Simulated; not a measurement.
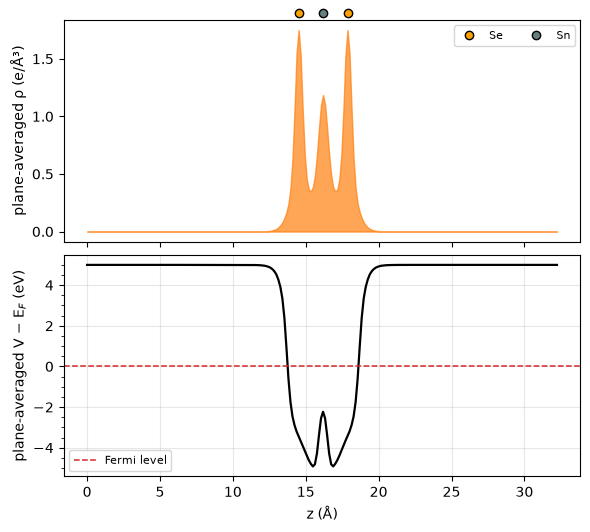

Figure 1: SnSe2 (slab). Plane average of the electrostatic potential energy of an electron and of the valence electron density across the slab. Circles mark the heights of the atoms.

Theory: DFT PBE+D3(BJ), scalar-relativistic, plane waves, PAW.

Input file:

```
crystal:
  lattice:
    - [3.596, 0.0, 0.0]
    - [-1.798, 3.114227352, 0.0]
    - [0.0, 0.0, 32.3737046298]
  atoms:
    - { symbol: Se, position: [0.6666666667, 0.3333333333, 0.4479979193] }
    - { symbol: Sn, position: [0.0, 0.0, 0.5] }
    - { symbol: Se, position: [0.3333333333, 0.6666666667, 0.5520020807] }
  periodic: [true, true, false]
basis:
  ecutwfc: 420
kpoints:
  mp_grid: { grid: [9, 9, 1] }
hamiltonian:
  xc: pbe
  dispersion: d3bj
scf:
  occupations: { method: gaussian, width: 0.02 }
output:
  forces: true
  stress: true
  eigenvalues: true
  write_density: true
  write_potential: true
  elf: true
  volumetric_format: npy
```

Run with:

```sh
dft run input.yaml --threads 1 --pin off --max-ram 3072MiB --backend cpu --events-out ev --progress --plain --runs-dir out
```

> How far above the Fermi level of the calculation is the vacuum level?

5.0 eV. The slab has a gap, so where the Fermi level lies in it, or at its edge, is a convention, and this isn't a work function in the metallic sense.

> What are the slab's thickness and the vacuum gap?

The outermost nuclei are 3.4 Å apart, in 3 atomic planes; the rest of the cell's height, 29.0 Å, is vacuum.

Timing: the PBE+D3(BJ) single point behind this (3 atoms in its input) took 8.3 s (wall time) on one thread of Arm Neoverse V2, with a peak memory of 0.51 GiB. The host was shared with other jobs. The program was a development build.
